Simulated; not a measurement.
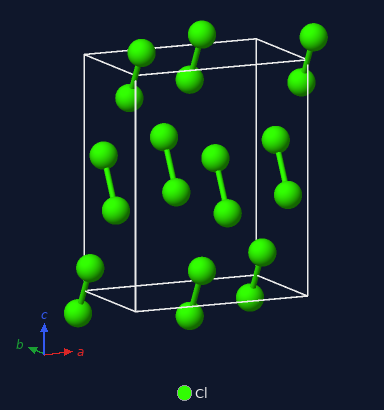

Ball-and-stick representation of a periodic structure, projected from a general direction. Thin lines show the conventional unit cell, with boundary atoms drawn in all their periodic places. Periodic images bonded to atoms of the box are shown as well.

Cl, space group Cmce (No. 64), a = 6.54 Å, b = 4.13 Å, c = 8.27 Å, α = 90.00°, β = 90.00°, γ = 90.00°.

All computed values are from the program, DFT r2SCAN, scalar-relativistic, plane waves, PAW. Settings: wavefunction cutoff 500 eV, k-points about 0.29 Å⁻¹ apart, Gaussian smearing of 0.02 eV, no spin polarisation.

**What is the band gap, if any?**

A semiconductor at this level, with a gap of 2.64 eV on the k-mesh (the true edges may lie between mesh points, so the gap can be somewhat smaller).

It derives from a measured structure from the Crystallography Open Database. The picture shows the end point of a geometry optimisation with the program, DFT r2SCAN, scalar-relativistic, plane waves, PAW.

Run time: the r2SCAN cell relaxation behind this (4 atoms in its input) took 51 s of wall time on one thread (processor not recorded). The program was a development build.
